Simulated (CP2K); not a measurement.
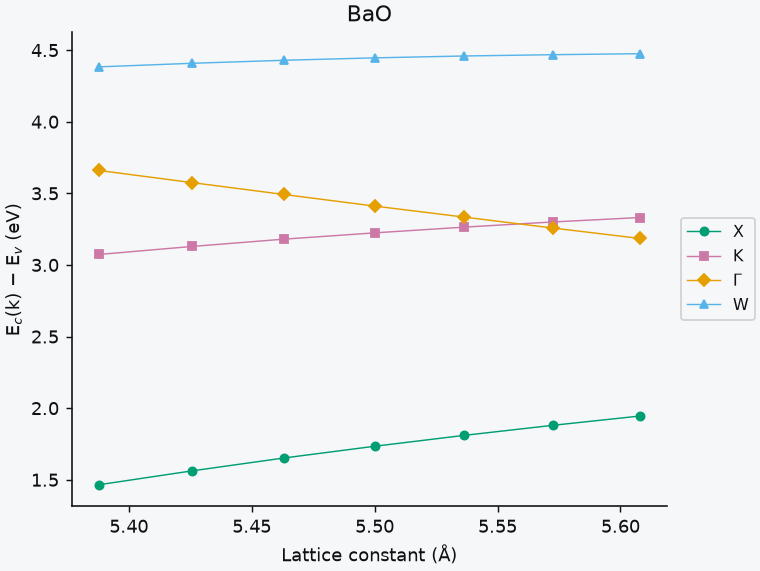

Lowest conduction level at each named k point, counted from the valence-band top at X.

System: rocksalt BaO, space group Fm-3m, 2 atoms in the primitive cell. The cell is scaled uniformly. CP2K 2026.2; PBEsol, POTENTIAL_UZH Ba GTH-PBE-q10, O GTH-PBE-q6; TZVP-MOLOPT-PBE-GTH basis, no spin polarisation, no spin-orbit coupling, 8×8×8 k mesh.

How does each level move from a = 5.388 Å to a = 5.608 Å?

Answer. X rises by 0.48 eV, K rises by 0.26 eV, Γ falls by 0.48 eV and W rises by 0.09 eV.

What are the deformation potentials dE/d ln V?

Answer. Straight lines against ln V have slopes of +4.0 eV at X, +2.1 eV at K, −4.0 eV at Γ and +0.8 eV at W.

Which of these conduction levels is lowest, and does that change?

Answer. The lowest is the one at X, over the whole range, so among these points the gap stays direct.

The values:
| cell | X (eV) | K (eV) | Γ (eV) | W (eV) |
| --- | --- | --- | --- | --- |
| a = 5.388 Å | 1.47 | 3.07 | 3.66 | 4.38 |
| a = 5.426 Å | 1.56 | 3.13 | 3.58 | 4.41 |
| a = 5.463 Å | 1.65 | 3.18 | 3.49 | 4.43 |
| a = 5.500 Å | 1.73 | 3.22 | 3.41 | 4.45 |
| a = 5.536 Å | 1.81 | 3.26 | 3.33 | 4.46 |
| a = 5.572 Å | 1.88 | 3.30 | 3.26 | 4.47 |
| a = 5.608 Å | 1.94 | 3.33 | 3.19 | 4.47 |

The potentials were made for another functional. The basis of atomic orbitals isn't converged, which shifts gaps and empty levels. Spin-orbit coupling is left out, which matters for Ba. LDA, GGA and most meta-GGA functionals understate gaps.

Timing: 7 timed runs behind this (PBEsol single point; inputs of 2 atoms) took 1.7 to 2.5 min of wall time each (median 1.8 min), on one thread of Arm Neoverse V2. Launch command of the longest: `OMP_NUM_THREADS=1 cp2k.psmp -i bao_scf.inp -o bao_scf.out`. The hosts were shared, so the times are rough.
